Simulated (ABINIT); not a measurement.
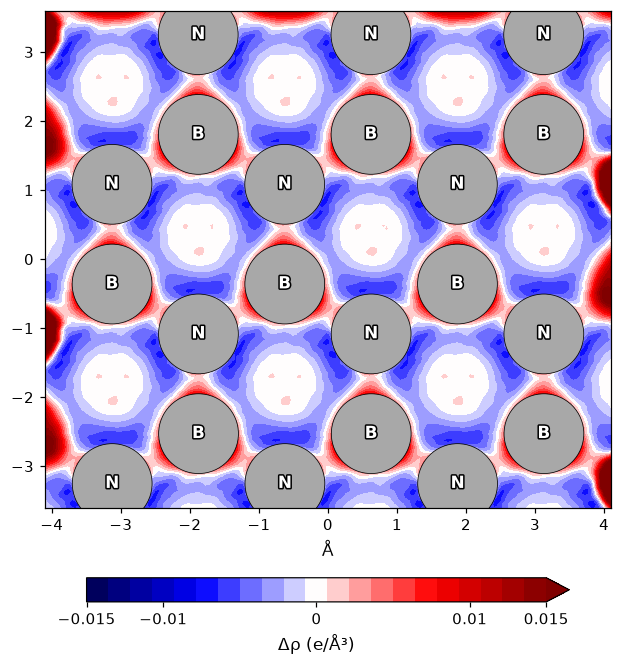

BN. Difference of the valence pseudo-densities of two functionals at the same geometry, on the (101) plane of the calculation cell: LDA less AM05.

Space group Fmm2; a cell that goes back to a database of computed crystals (as listed there, or changed since), not necessarily the ambient phase.

Both computed with ABINIT (plane waves, PAW), on the same k-point mesh. Grey discs cover the atomic cores.

```
CELL_PARAMETERS angstrom
0.00000 3.49532 2.16609
1.25163 0.00000 2.16609
1.25163 3.49532 0.00000
ATOMIC_POSITIONS crystal
N 0.66665 0.66665 0.33335
B 0.00005 0.00005 0.99995
```

Where does the change of functional move the electrons?

Against AM05, LDA gives less density around N (−0.007 e/Å³ on average at 0.8 Å from the nucleus).

Wall-clock times with 2 atoms in the input: LDA band structure, 2.8 min; AM05 band structure, 2.9 min. They ran on one thread of Arm Neoverse V1. Launch command: `abinit run.abi > log 2>&1`. This isn't a like-for-like benchmark. The hosts were shared with other jobs.
